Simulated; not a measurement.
System: ZnCdSe₂, space group P3m1 (No. 156).

The given structure:
```yaml
crystal:
  lattice:
    - [4.12490, 0.00000, 0.00000]
    - [-2.06240, 3.57220, 0.00000]
    - [0.00000, 0.00000, 6.83000]
  atoms:
    - { symbol: Zn, position: [0.00000, 0.00000, 0.00120] }
    - { symbol: Cd, position: [0.66667, 0.33333, 0.49340] }
    - { symbol: Se, position: [0.66667, 0.33333, 0.10930] }
    - { symbol: Se, position: [0.00000, 0.00000, 0.64410] }
```

How it was computed, with an electronic-structure code: volume, enthalpy and cell of a crystal along a series of hydrostatic pressures at zero temperature, keeping its symmetry; changes are against the given cell; the k mesh follows the cell and the gap; plane waves with PAW datasets, Γ-centred k mesh. Level: PBEsol, no spin polarisation.

- wave cutoff: 420 eV
- occupations: Gaussian
- k mesh at zero pressure: 12×12×6
- smearing width at zero pressure: 0.02 eV

The change of b equals the change of a.

Describe the result: the volume change, band gap and change of a against applied pressure. The applied pressure takes the values −1, 0, 1, 4, 12 GPa.

The volume change falls from 1.84 % at applied pressure −1 GPa to −14.18 % at 12 GPa. The band gap stays open and runs from 0.616 eV at applied pressure −1 GPa to 0.962 eV at 12 GPa. The change of a falls from 0.65 % at applied pressure −1 GPa to −5.73 % at 12 GPa.

```tsv
applied pressure (GPa)	volume change (%)	band gap (eV)	change of a (%)
-1	1.84	0.616	0.65
0	0.00	0.657	0.00
1	-1.75	0.693	-0.66
4	-6.05	0.787	-2.30
12	-14.18	0.962	-5.73
```

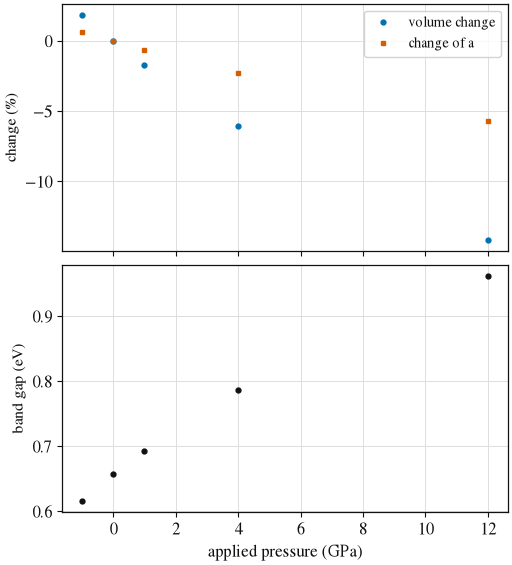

Keep in mind: a crossing between the sampled k points may be missed.

Timing: 5 timed runs behind this (inputs of 4 atoms) took 4 to 6.8 min of wall time each (median 5.1 min), on one thread of Arm Neoverse N1. Of these: PBEsol cell relaxation, 6.8 min. Launch command: `dft run input.yaml --threads 1 --pin off --max-ram 2560MiB --backend cpu --events-out ev --progress --plain --runs-dir out`. The hosts were shared, so the times are rough. The program was a development build.
